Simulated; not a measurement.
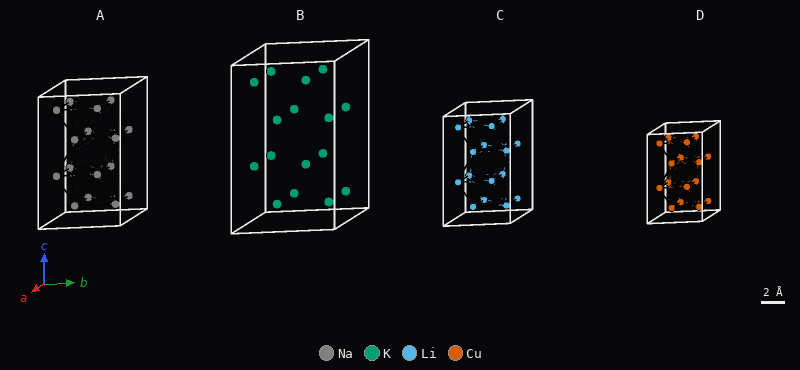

One structure type (space group P6_3/mmc for the parent) with different elements on its sites, each relaxed in cell and atoms to zero pressure (within 0.1 GPa). The picture is a ball-and-stick view of the cell of the calculation, repeated to show the pattern, seen slightly off an axis.

The calculation used an electronic-structure code, DFT r2SCAN, scalar-relativistic, plane waves, PAW. Set-up: plane-wave cutoff 500 eV; occupations gaussian; smearing width 0.1 eV; no spin polarisation. The k-mesh is chosen for each cell (12×12×8, 12×12×6, 18×18×8, 18×18×10).

Give the formulas, and rank the crystals by volume per atom, smallest first.

Answer. D = Cu (11.5 Å³), C = Li (21.0 Å³), A = Na (37.6 Å³), B = K (76.5 Å³).

Run times: 4 of the runs behind this (r2SCAN cell relaxation) took 21 to 31 s of wall time each, on one thread of Arm Neoverse V1 or Intel Xeon 6975P-C (Granite Rapids). Shared hosts; development build.
